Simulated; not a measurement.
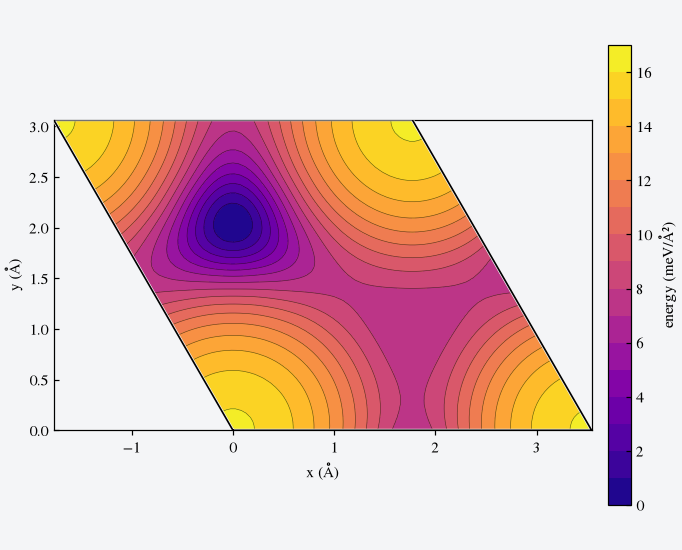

A bilayer of two PtS₂ sheets (1T type) (6 atoms in the cell). The upper layer of a bilayer is slid over the lower one; relaxed at each slide: the heights of all atoms; the origin of the map has S4 above S3. Places are given modulo a cell vector. The map is drawn in real space over the plane of the slide. The grid has 6 × 6 points; 10 points were computed and 26 follow by symmetry. Energies: meV/Å², counted from the lowest grid point. These are results of DFT PBE+D3(BJ), scalar-relativistic, plane waves, PAW, not measurements. Settings: cutoff 420 eV, k-mesh 9×9×1, gaussian smearing 0.05 eV, no spin polarisation.

The picture shows filled contours, the outline of one cell of the plane. Between grid points the surface is interpolated.

The lowest grid point is at (2/6, 4/6) of the cell vectors. A higher local minimum lies near (4/6, 2/6) of the cell vectors (7.1 meV/Å² above the lowest at that grid point). The highest grid point, (0/6, 0/6) of the cell vectors, lies 16.1 meV/Å² above the lowest. On the interpolated surface the easiest way out of the lowest well to the well at (4/6, 2/6) of the cell vectors passes a barrier of about 7.8 meV/Å². Facing atoms of the upper layer at the lowest point: S above S of a deeper plane, the Pt behind them above Pt; at the highest: S above S, the Pt behind them above S. The relaxed distance between the facing planes is 2.36 Å at the lowest and 3.50 Å at the highest point.

The scan is repeated rigidly (the distance between the facing planes is held at 3.69 Å); all else is set up alike. At a held distance the lowest stacking need not be the one that binds best once the distance relaxes.

### How does the landscape change?

The lowest place stays at (2/6, 4/6) of the cell vectors. The span from the lowest to the highest grid point shrinks from 16.1 to 2.1 meV/Å². The easiest pass out of the lowest well goes from about 7.8 to about 0.21 meV/Å² on the interpolated surfaces. Higher wells of the new map: (4/6, 2/6) of the cell vectors, 0.042 meV/Å² up (that grid point lay 7.1 meV/Å² up before). In the new map: facing atoms of the upper layer at the lowest point: S above S of a deeper plane, the Pt behind them above Pt; at the highest: S above S, the Pt behind them above S.

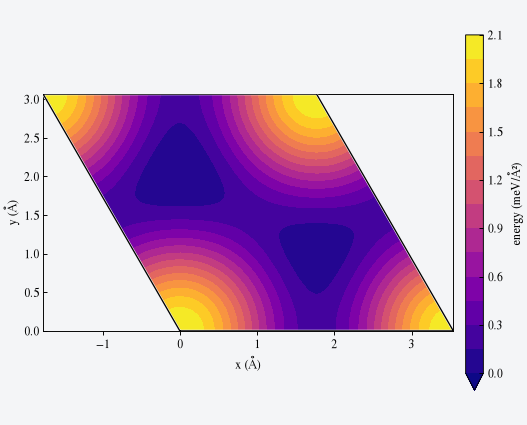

The map after the change, on a colour scale of its own. In the figure: filled contours, the outline of one cell of the plane. Between grid points the surface is interpolated.

PAW datasets: the set soft_1.

Timing: of two timed runs behind this (inputs of 6 atoms), the shorter needed 8.3 min of wall time and the longer 23 min, on one thread of Arm Neoverse N1 or Arm Neoverse V1. Launch command: `dft run input.yaml --threads 1 --pin off --max-ram 3072MiB --backend cpu --events-out ev --progress --plain --runs-dir out`. The hosts were shared with other jobs. The program was a development build.
